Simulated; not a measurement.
# NiSi: 8 runs along one coordinate

System: NiSi (P2₁3, 8 atoms in the cell).
Method: DFT r2SCAN, scalar-relativistic, plane waves, PAW, no spin polarisation.

The 8 runs differ only in the geometry, by a shift of atoms along one path in a fixed cell. The shift s is measured from run 5: Si2 moves along the Cartesian direction (0.58, 0.58, −0.58), and Si1, Si3, Si4, Ni5, Ni6, Ni7 and Ni8 with it in fixed proportion. The structure derives from an entry of the Crystallography Open Database.

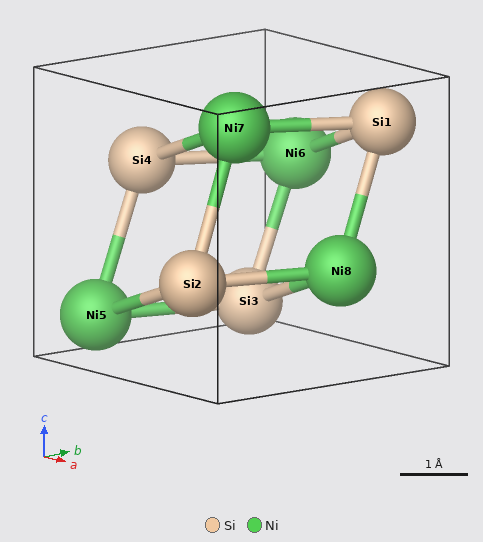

Figure 1. The structure of run 5 (ball-and-stick view of the cell of the calculation, seen at an oblique angle; atoms are numbered from 1 in the order of the input). An atom can appear more than once, as a periodic image.

## Input of run 5
```yaml
crystal:
  lattice:
    - [4.4648149096, 0.0, 0.0]
    - [0.0, 4.4648149096, 0.0]
    - [0.0, 0.0, 4.4648149096]
  atoms:
    - { symbol: Si, position: [0.8391623869, 0.8391623869, 0.8391623869] }
    - { symbol: Si, position: [0.6608376131, 0.1608376131, 0.3391623869] }
    - { symbol: Si, position: [0.3391623869, 0.6608376131, 0.1608376131] }
    - { symbol: Si, position: [0.1608376131, 0.3391623869, 0.6608376131] }
    - { symbol: Ni, position: [0.1491058815, 0.1491058815, 0.1491058815] }
    - { symbol: Ni, position: [0.3508941185, 0.8508941185, 0.6491058815] }
    - { symbol: Ni, position: [0.6491058815, 0.3508941185, 0.8508941185] }
    - { symbol: Ni, position: [0.8508941185, 0.6491058815, 0.3508941185] }
basis:
  ecutwfc: 500
kpoints:
  mp_grid: { grid: [10, 10, 10] }
hamiltonian:
  xc: r2scan
scf:
  occupations: { method: gaussian, width: 0.15 }
output:
  forces: true
  stress: true
  eigenvalues: true
```

Command:
```bash
dft run input.yaml --threads 2 --pin off --max-ram 5120MiB --backend cpu --events-out ev --progress --plain --runs-dir out
```

Lattice vectors (Å) and fractional positions of run 5:
```
   4.464815    0.000000    0.000000
   0.000000    4.464815    0.000000
   0.000000    0.000000    4.464815
Si  0.839162  0.839162  0.839162
Si  0.660838  0.160838  0.339162
Si  0.339162  0.660838  0.160838
Si  0.160838  0.339162  0.660838
Ni  0.149106  0.149106  0.149106
Ni  0.350894  0.850894  0.649106
Ni  0.649106  0.350894  0.850894
Ni  0.850894  0.649106  0.350894
```

Run 2 differs from it as follows:
```diff
-    - { symbol: Si, position: [0.8391623869, 0.8391623869, 0.8391623869] }
-    - { symbol: Si, position: [0.6608376131, 0.1608376131, 0.3391623869] }
-    - { symbol: Si, position: [0.3391623869, 0.6608376131, 0.1608376131] }
-    - { symbol: Si, position: [0.1608376131, 0.3391623869, 0.6608376131] }
-    - { symbol: Ni, position: [0.1491058815, 0.1491058815, 0.1491058815] }
-    - { symbol: Ni, position: [0.3508941185, 0.8508941185, 0.6491058815] }
-    - { symbol: Ni, position: [0.6491058815, 0.3508941185, 0.8508941185] }
-    - { symbol: Ni, position: [0.8508941185, 0.6491058815, 0.3508941185] }
+    - { symbol: Si, position: [0.8585590567, 0.8585590567, 0.8585590567] }
+    - { symbol: Si, position: [0.6414409433, 0.1414409433, 0.3585590567] }
+    - { symbol: Si, position: [0.3585590567, 0.6414409433, 0.1414409433] }
+    - { symbol: Si, position: [0.1414409433, 0.3585590567, 0.6414409433] }
+    - { symbol: Ni, position: [0.1481541612, 0.1481541612, 0.1481541612] }
+    - { symbol: Ni, position: [0.3518458388, 0.8518458388, 0.6481541612] }
+    - { symbol: Ni, position: [0.6481541612, 0.3518458388, 0.8518458388] }
+    - { symbol: Ni, position: [0.8518458388, 0.6481541612, 0.3518458388] }
```

## Results, with one run withheld

| run | shift s of Si2 (Å) | free energy per atom, from the lowest run given (meV) | pressure (GPa) | force along the path (eV/Å) |
| --- | --- | --- | --- | --- |
| 1 | −0.1800 | 40.28 | 1.50 | 5.833 |
| 2 | −0.1500 | ? | ? | ? |
| 3 | −0.0900 | 0.01 | −0.01 | 1.399 |
| 4 | −0.0300 | 0.00 | 0.19 | −1.383 |
| 5 | 0.0000 | 7.76 | 0.65 | −2.753 |
| 6 | 0.0300 | 20.64 | 1.34 | −4.118 |
| 7 | 0.0450 | 29.00 | 1.78 | −4.801 |
| 8 | 0.0600 | 38.64 | 2.28 | −5.485 |

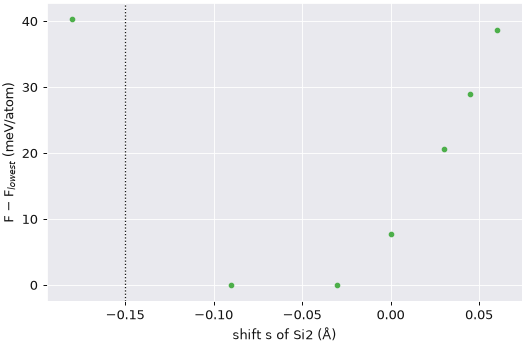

Figure 2. Free energy per atom of the runs given; the dotted line marks run 2.

Fit the runs given and predict run 2.

A cubic polynomial in the coordinate, fitted to the 7 runs given, misses them by at most 0.03 meV per atom. With x = s + 0.0236, it reads F = 1.1979 + 210.43 x + 2874 x² − 441.75 x³ (meV per atom). At run 2 it gives 21.41 meV per atom, and the run itself gives 21.29. The slope of the fit gives a force −dF/ds of 4.298 eV/Å along the path (summed over the atoms that move), and the printed forces give 4.304 eV/Å. The fit has its minimum at s = −0.0599 Å.

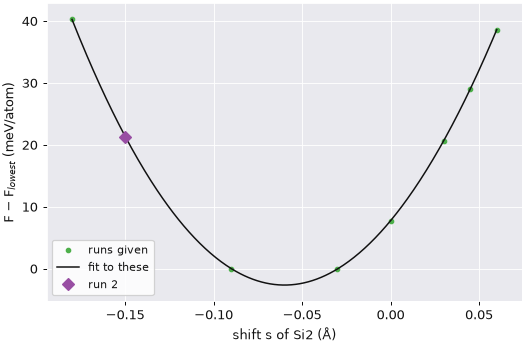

Figure 3. The fit and the withheld run.

## Output, shortened to warnings, some set-up lines, iterations and results (run 2)
```
Basis set: ecut = 500 eV, 2301 PW (Γ), exchange–correlation on 144×144×144 points (64 copies of the dense FFT grid, shifted against one another)
Symmetry: 12 space group operations
k-points: 76 of 1000 (time reversal used)
Initial density: superposition of atomic densities (neutral atoms: chi_scale 0, normalization atom), corrected by the library's trained network
[...]
SCF iter   1: F=—  HF=-25939.950288 eV  |F-HF|=—  |Δ(HF+E_count)|=         —  Δρ=2.83e-2  dr2=5.82e-1  dr2_τ=2.46e-1  ethr=1.77e-3  ⟨swp⟩=7.3  Hψ=16124  notcnv=0
SCF iter   2: F=—  HF=-25940.232480 eV  |F-HF|=—  |Δ(HF+E_count)|=   2.82e-1  Δρ=1.90e-2  dr2=1.59e-1  dr2_τ=3.17e-3  ethr=6.61e-4  ⟨swp⟩=2.2  Hψ=7288  notcnv=0  defer=166
SCF iter   3: F=—  HF=-25940.197262 eV  |F-HF|=—  |Δ(HF+E_count)|=   3.52e-2  Δρ=8.08e-3  dr2=5.14e-2  dr2_τ=1.08e-4  ethr=1.81e-4  ⟨swp⟩=2.5  Hψ=7623  notcnv=0  defer=166
SCF iter   4: F=—  HF=-25940.190013 eV  |F-HF|=—  |Δ(HF+E_count)|=   7.25e-3  Δρ=2.19e-3  dr2=2.72e-3  dr2_τ=4.66e-5  ethr=5.84e-5  ⟨swp⟩=2.0  Hψ=5527  notcnv=0  defer=166
SCF iter   5: F=—  HF=-25940.189905 eV  |F-HF|=—  |Δ(HF+E_count)|=   1.07e-4  Δρ=8.80e-4  dr2=4.69e-4  dr2_τ=1.20e-5  ethr=3.09e-6  ⟨swp⟩=2.0  Hψ=6374  notcnv=0  defer=165
SCF iter   6: F=—  HF=-25940.189850 eV  |F-HF|=—  |Δ(HF+E_count)|=   5.50e-5  Δρ=6.48e-4  dr2=1.88e-4  dr2_τ=9.82e-7  ethr=5.33e-7  ⟨swp⟩=2.0  Hψ=6078  notcnv=0  defer=165
SCF iter   7: F=—  HF=-25940.189859 eV  |F-HF|=—  |Δ(HF+E_count)|=   9.07e-6  Δρ=1.97e-4  dr2=1.67e-5  dr2_τ=1.58e-7  ethr=2.13e-7  ⟨swp⟩=1.5  Hψ=5217  notcnv=0  defer=165
SCF iter   8: F=—  HF=-25940.189870 eV  |F-HF|=—  |Δ(HF+E_count)|=   1.04e-5  Δρ=5.52e-5  dr2=1.79e-6  dr2_τ=1.14e-8  ethr=1.89e-8  ⟨swp⟩=2.5  Hψ=6675  notcnv=0  defer=165
SCF iter   9: F=—  HF=-25940.189870 eV  |F-HF|=—  |Δ(HF+E_count)|=   2.70e-8  Δρ=2.18e-5  dr2=2.37e-7  dr2_τ=1.49e-9  ethr=2.04e-9  ⟨swp⟩=2.3  Hψ=6133  notcnv=0  defer=165
SCF iter  10: F=-25940.189870 eV  HF=-25940.189870 eV  |F-HF|=2.95e-9  |Δ(HF+E_count)|=   8.10e-9  Δρ=2.83e-6  dr2=5.40e-9  dr2_τ=2.07e-11  ethr=1.14e-10  ⟨swp⟩=10.5  …
SCF 1 converged in 10 iterations: F = -25940.189870 eV  dr2 = 5.40e-9
SCF converged after 10 iterations
Free energy (F): -25940.189870 eV
Harris-Foulkes:  -25940.189870 eV  (|F-HF|=2.95e-9)
Internal energy: -25940.161697 eV  (E = F + TS)
E sigma→0 (E₀):  -25940.175783 eV
Entropy (-TS):   -0.028173 eV (-3.522 meV/atom)
Fermi energy:    16.962135 eV
--- Per-component energies (eV) ---
  E_band       = -1248.060748
  E_kinetic    = 1319.526487
  E_local      = -17218.824691  (includes V_loc(G=0)·N_el)
  E_nonlocal   = 2664.459185
  E_hartree    = 7449.823550
  E_xc         = -531.629302
  E_vxc        = -685.164831  (∫ρ·V_xc dr)
  E_paw        = -8665.094593  (= ΣΔE_a)
  E_vpaw       = -2272.477988  (= ΣTr[D̂ρ^β])
  E_aug_tail   = 0.000901  (compensation charges beyond the density's cutoff)
  E_vtau       = 44.785406  (kinetic-family band-sum trace: ∫τ·v_τ [+ j·A + Jᵃ·Aᵃ] dr)
  E_ewald      = -10956.917227
  E_core_change = -1.506006  (= ΣΔE_core)
  E_smearing   = -0.028173  (= −TS)
  E_closure    = 0.000000  (closes the sum)
  Σ components = -25940.189870   (vs F -25940.189870, Δ=0.00e0)
--- Forces (eV/Å), atoms counted from 1 ---
  atom   1  Si    -0.61453374    -0.61453374    -0.61453374
  atom   2  Si     0.61453374     0.61453374    -0.61453374
  atom   3  Si    -0.61453374     0.61453374     0.61453374
  atom   4  Si     0.61453374    -0.61453374     0.61453374
  atom   5  Ni     0.13647057     0.13647057     0.13647057
  atom   6  Ni    -0.13647057    -0.13647057     0.13647057
  atom   7  Ni     0.13647057    -0.13647057    -0.13647057
  atom   8  Ni    -0.13647057     0.13647057    -0.13647057
  max |Σ_I F_I| component: 1.11e-16 eV/Å
--- Stress (GPa, compression-positive) ---
        0.750805       0.000000      -0.000000
        0.000000       0.750805       0.000000
       -0.000000       0.000000       0.750805
  P = ⅓ Tr σ = 0.7508 GPa (7.508 kbar)
```

Notes: The run has no spin polarisation, so a magnetic state may lie lower.

Cost: 8 timed runs behind this (r2SCAN single point; inputs of 8 atoms) took 16 to 18 s of wall time each (median 17 s), on 2 threads of AMD EPYC 9R45 (Zen 5). The hosts were shared, so the times are rough. The program was a development build.
